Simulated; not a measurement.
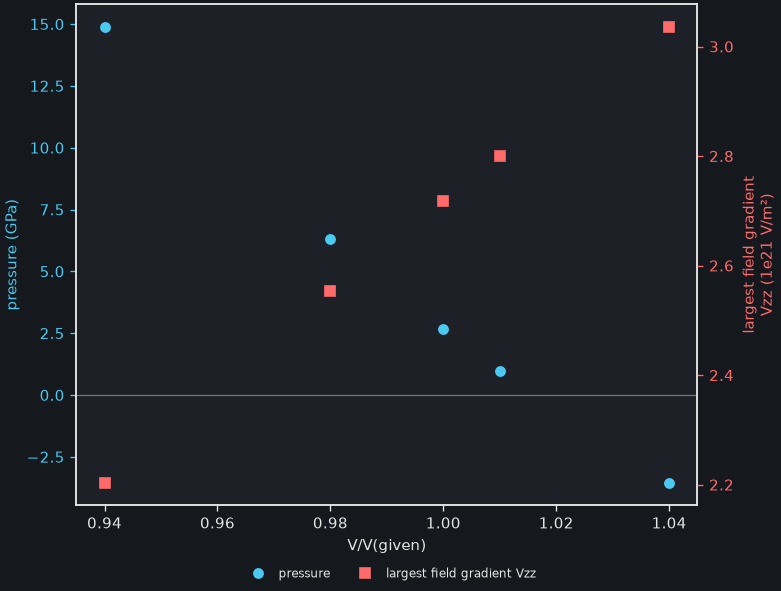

The plot gives the computed pressure and largest field gradient Vzz against V/V(given) for BaTiO₃, space group P4mm (No. 99).

Cell as given: a = 4.000 Å, b = 4.000 Å, c = 4.018 Å, α = 90.00°, β = 90.00°, γ = 90.00°; 5 atoms.

Method: periodic Kohn-Sham DFT of a crystal at fixed atoms, scaled to the stated factor times the given cell; pressure positive in compression. Level: PBE.

method all-electron PAW; relativity scalar; k mesh 7×7×7; occupations Fermi–Dirac; smearing width 0.08 eV; nucleus Gaussian.

V(given) is 12.86 Å³/atom.

Tabulate the plotted points.

```csv
V/V(given),pressure (GPa),largest field gradient Vzz (1e21 V/m²)
0.94,14.9,2.204
0.98,6.3,2.553
1.00,2.7,2.719
1.01,1.0,2.800
1.04,-3.5,3.036
```

Note: field gradient without spin-orbit coupling on heavy atoms; no spin-orbit coupling on heavy atoms; the atomic fractions, and in a volume scan the shape, are frozen while scaling, which makes layered, chain and framework solids too stiff.

Cost: 5 timed runs behind this (inputs of 5 atoms) took 30 to 60 s of wall time each (median 36 s), on 2 threads of Arm Neoverse V1 or Arm Neoverse V2. The hosts were shared, so the times are rough. The program was a development build.
